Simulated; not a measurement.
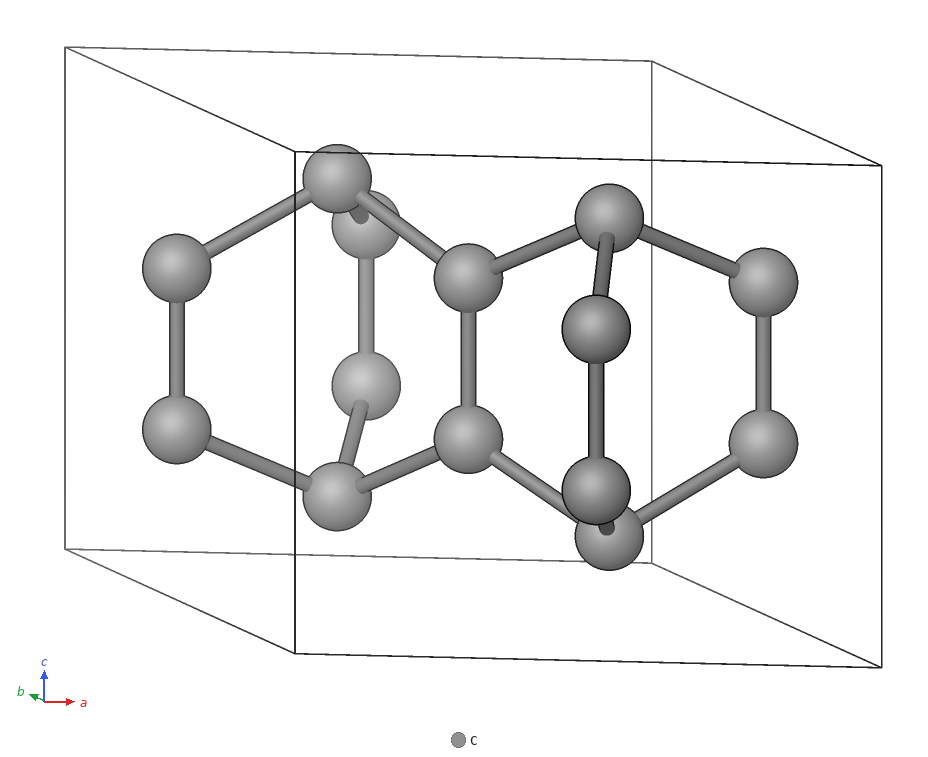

Ball-and-stick representation of a periodic structure, projected slightly off an axis. Thin lines show the conventional unit cell, with boundary atoms drawn in all their periodic places.

The lattice constants are a = 4.775 Å, b = 4.775 Å, c = 4.132 Å, α = 90.00°, β = 90.00°, γ = 120.00°.

> Determine the atoms per cell.

10 (carbon), counting shared atoms by their share.

> Determine the space group.

P-62m (No. 189), with C on 4h and C on 6i.

> How do the bonded atoms link up through the crystal?

The bonds build a three-dimensional framework.

The initial geometry was a structure as deposited in the Crystallography Open Database. The cell was then strained or its atoms displaced on purpose. It went into a calculation with the program.

Cost: the LDA single point behind this (10 atoms in its input) took 12 s on 2 threads of virtual AMD Turin (Zen 5), with a peak memory of 0.5 GiB. The host was shared with other jobs. The program was a development build.
